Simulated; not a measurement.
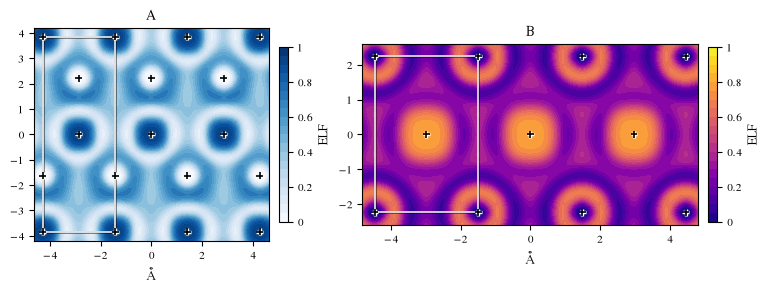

The electron localisation function of 2 systems, each on a plane through atoms (crosses mark nuclei in the plane).

The calculation used DFT r2SCAN, scalar-relativistic, plane waves, PAW.

System 1: TiRh, the (011) plane of the conventional cell. Space group P4/mmm; changed on purpose from its base cell (biaxial strain in the a-b plane, c and atoms relaxed: +1.0 %); computed without spin polarisation.

```cif
data_structure
_symmetry_space_group_name_H-M 'P 1'
_symmetry_Int_Tables_number 1
_cell_length_a 2.9785
_cell_length_b 2.9785
_cell_length_c 3.3450
_cell_angle_alpha 90.000
_cell_angle_beta 90.000
_cell_angle_gamma 90.000
_cell_volume 29.67
loop_
_atom_site_label
_atom_site_type_symbol
_atom_site_fract_x
_atom_site_fract_y
_atom_site_fract_z
_atom_site_occupancy
Ti1 Ti 0.50000 0.50000 0.50000 1
Rh1 Rh 0.00000 0.00000 0.00000 1
```

System 2: CrB, the (001) plane of the conventional cell. Space group Cmcm; computed pressure about 15 GPa in this cell; computed without spin polarisation.

```
CELL_PARAMETERS angstrom
2.85794 0.00000 0.00000
0.00000 7.69275 0.00000
0.00000 0.00000 2.86108
ATOMIC_POSITIONS crystal
Cr 0.00000 0.14591 0.75000
Cr 0.50000 0.64591 0.75000
Cr 0.00000 0.85409 0.25000
Cr 0.50000 0.35409 0.25000
B 0.00000 0.43470 0.75000
B 0.50000 0.93470 0.75000
B 0.00000 0.56530 0.25000
B 0.50000 0.06530 0.25000
```

Match each panel to its system.

Panel A is system 2, CrB: the plane holds Cr and B. Cr–B (2.16 Å): the ELF peaks at about 0.55 in the valence shell of B, 0.8 Å from its nucleus, and is about 0.25 at the midpoint; no shared electron pair shows on this line. Panel B is system 1, TiRh: the plane holds Ti and Rh. Ti–Rh (2.69 Å): the ELF is about 0.25 at the midpoint (no localised pair shows between them).

Cost: of two timed runs behind this (inputs of 2 to 4 atoms), the shorter took 2.1 min of wall time and the longer 2.6 min, on one thread of Arm Neoverse V2. For example: r2SCAN cell relaxation, 2.1 min. Launch command: `dft run input.yaml --threads 1 --pin off --max-ram 2560MiB --backend cpu --events-out ev --progress --plain --runs-dir out`. The hosts were shared, and the program was a development build.
